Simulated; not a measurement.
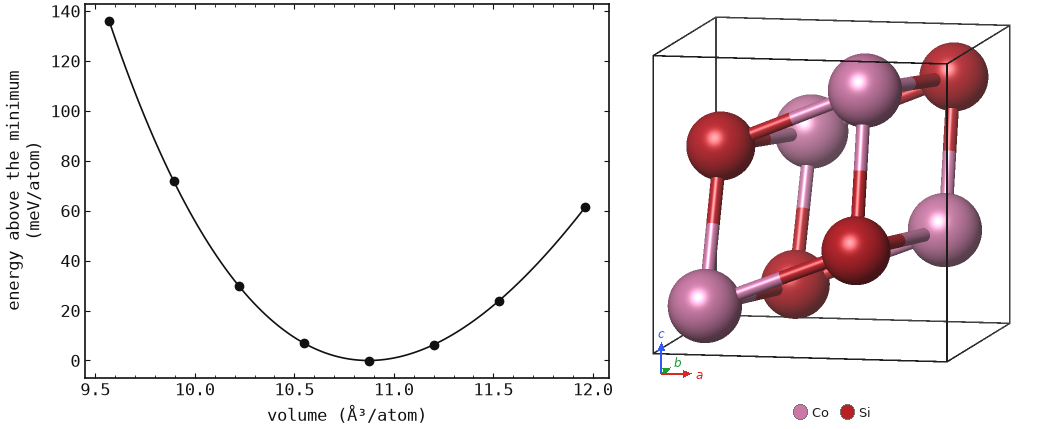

The picture above shows the energy above the minimum against volume for CoSi, space group P2_13 (No. 198). The conventional cell is drawn beside the plot.

The given structure:
```yaml
crystal:
  lattice:
    - [4.43085, 0.00000, 0.00000]
    - [0.00000, 4.43085, 0.00000]
    - [0.00000, 0.00000, 4.43085]
  atoms:
    - { symbol: Co, position: [0.14502, 0.14502, 0.14502] }
    - { symbol: Co, position: [0.35498, 0.85498, 0.64502] }
    - { symbol: Co, position: [0.64502, 0.35498, 0.85498] }
    - { symbol: Co, position: [0.85498, 0.64502, 0.35498] }
    - { symbol: Si, position: [0.84316, 0.84316, 0.84316] }
    - { symbol: Si, position: [0.65684, 0.15684, 0.34316] }
    - { symbol: Si, position: [0.34316, 0.65684, 0.15684] }
    - { symbol: Si, position: [0.15684, 0.34316, 0.65684] }
```

How it was computed, with an electronic-structure code: third-order Birch-Murnaghan fit to density functional energies at scaled volumes of the given relaxed cell, shape and atoms relaxed at each volume (as far as symmetry leaves them free); energies count from the fitted minimum; plane waves with PAW datasets, Γ-centred k mesh. Level: PBE, no spin polarisation.

wave cutoff 420 eV; k mesh 8×8×8; occupations Gaussian; smearing width 0.1 eV.

From this curve and the settings, what does the calculation give for the pressure at the same points?

The pressure falls from 37.78 GPa at volume 9.569 Å³/atom to −16.17 GPa at 11.961 Å³/atom, and changes sign near 10.87 Å³/atom.

```tsv
volume (Å³/atom)	pressure (GPa)
9.569	37.78
9.895	25.80
10.221	15.68
10.547	7.15
10.874	-0.03
11.200	-6.05
11.526	-11.01
11.961	-16.17
```

Keep in mind: no spin polarisation, a magnetic state may lie lower.

Wall-clock times with 8 atoms in the input, where recorded: PBE relaxation (7 runs), 30 to 64 s each on 2 threads of Intel Xeon Platinum 8259CL (Skylake/Cascade Lake); PBE cell relaxation, 45 s on 2 threads of Intel Xeon Platinum 8375C (Ice Lake). Launch command: `dft run input.yaml --threads 2 --pin off --max-ram 5120MiB --backend cpu --events-out ev --progress --plain --runs-dir out`. The times give a sense of scale, and aren't a controlled comparison. The hosts were shared, and the program was a development build.
